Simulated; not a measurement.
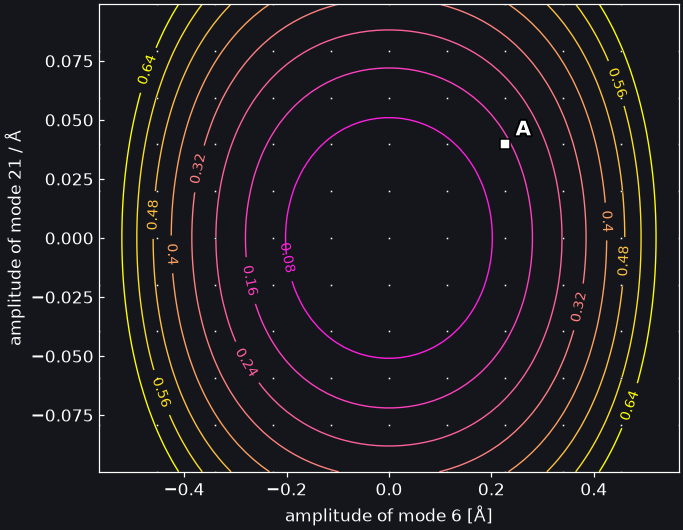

ZnO (P4_2/mnm, No. 136; 8 atoms in the cell). The energy is mapped over two normal modes frozen in (zone-centre modes of the 8-atom cell of this scan). Coordinates scanned: (1) amplitude of mode 6 (81 cm⁻¹), largest displacement; (2) amplitude of mode 21 (503 cm⁻¹), largest displacement. Nothing is relaxed (the cell and all other modes fixed). The scan uses an 11 × 11 grid; 36 points were computed and 85 follow by symmetry. Points are written as (first, second). Energies are in eV per cell, from the lowest grid point. All numbers below come from an electronic-structure code, DFT LDA, scalar-relativistic, plane waves, PAW. Settings: cutoff 520 eV, k-mesh 6×6×8 in the order of the run's cell vectors, gaussian smearing 0.05 eV, no spin polarisation.

In the figure: contour lines labelled in eV (none above 0.64), dots at the grid points, the point A. Between grid points the surface is interpolated.

Question: Is A at rest? If not, where is it pushed?

Answer: A, at (0.226 Å, 0.040 Å), is not a stationary point. The computed force is 0.93 eV for each Å towards smaller values of the first coordinate and 2.3 eV for each Å towards smaller values of the second coordinate.

PAW datasets: the set soft_1.

The run behind this (8 atoms in its input) took 19 min on 4 threads of Arm Neoverse V1. The command was `dft run input.yaml --threads 4 --pin off --max-ram 8192MiB --backend cpu --events-out ev --progress --plain --runs-dir out`. The host was shared with other jobs. The program was a development build.
